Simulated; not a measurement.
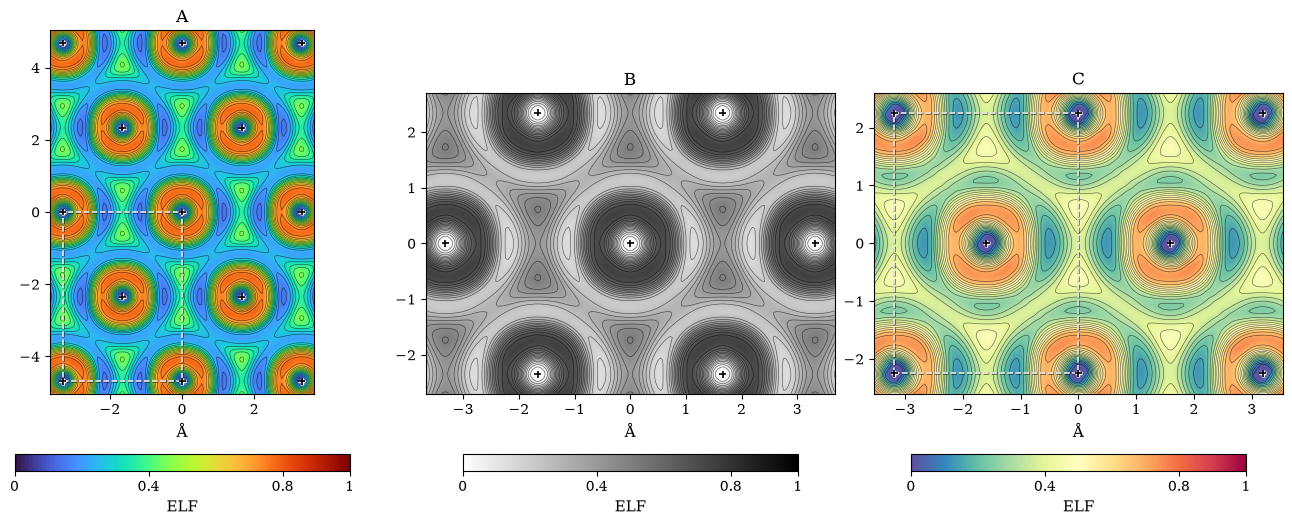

The ELF of 3 systems, each on a plane through atoms (crosses mark nuclei in the plane).

Computed with DFT PBE, scalar-relativistic, plane waves, PAW.

System 1: W, the (011̄) plane of the conventional cell. Space group Im-3m; a cell that goes back to a database of computed crystals (as listed there, or changed since), not necessarily the ambient phase.

```cif
data_structure
_symmetry_space_group_name_H-M 'P 1'
_symmetry_Int_Tables_number 1
_cell_length_a 3.1835
_cell_length_b 3.1835
_cell_length_c 3.1835
_cell_angle_alpha 90.000
_cell_angle_beta 90.000
_cell_angle_gamma 90.000
_cell_volume 32.26
loop_
_atom_site_label
_atom_site_type_symbol
_atom_site_fract_x
_atom_site_fract_y
_atom_site_fract_z
_atom_site_occupancy
W1 W 0.00000 0.00000 0.00000 1
W2 W 0.50000 0.50000 0.50000 1
```

System 2: Nb, the (011) plane of the conventional cell. Space group Im-3m; a cell that goes back to a database of computed crystals (as listed there, or changed since), not necessarily the ambient phase; computed without spin polarisation.

```xyz
2
Lattice="3.3111 0.0000 0.0000 0.0000 3.3111 0.0000 0.0000 0.0000 3.3111" Properties=species:S:1:pos:R:3 pbc="T T T"
Nb    0.0000    0.0000    0.0000
Nb    1.6556    1.6556    1.6556
```

System 3: Ta, the (110) plane of the conventional cell. Space group Im-3m; a cell that goes back to a database of computed crystals (as listed there, or changed since), not necessarily the ambient phase; computed without spin polarisation.

```xyz
2
Lattice="3.3191 0.0000 0.0000 0.0000 3.3191 0.0000 0.0000 0.0000 3.3191" Properties=species:S:1:pos:R:3 pbc="T T T"
Ta    0.0000    0.0000    0.0000
Ta    1.6595    1.6595    1.6595
```

Question: Which map belongs to which system?

Answer: Panel A is system 2, Nb: the plane holds Nb. Nb–Nb (2.87 Å): the ELF is about 0.25 at the midpoint (no shared electron pair shows on this line). Panel B is system 3, Ta: the plane holds Ta. Ta–Ta (2.87 Å): the ELF is about 0.30 at the midpoint; no shared electron pair shows on this line. Panel C is system 1, W: the plane holds W. W–W (2.76 Å): the ELF is about 0.40 at the midpoint.

Run times: 3 timed runs behind this (PBE cell relaxation) took 6.6 to 12 s of wall time each, on one thread of Arm Neoverse V1 or Intel Xeon 6975P-C (Granite Rapids). Launch command: `dft run input.yaml --threads 1 --pin off --max-ram 2560MiB --backend cpu --events-out ev --progress --plain --runs-dir out`. The hosts were shared, so the times are rough. The program was a development build.
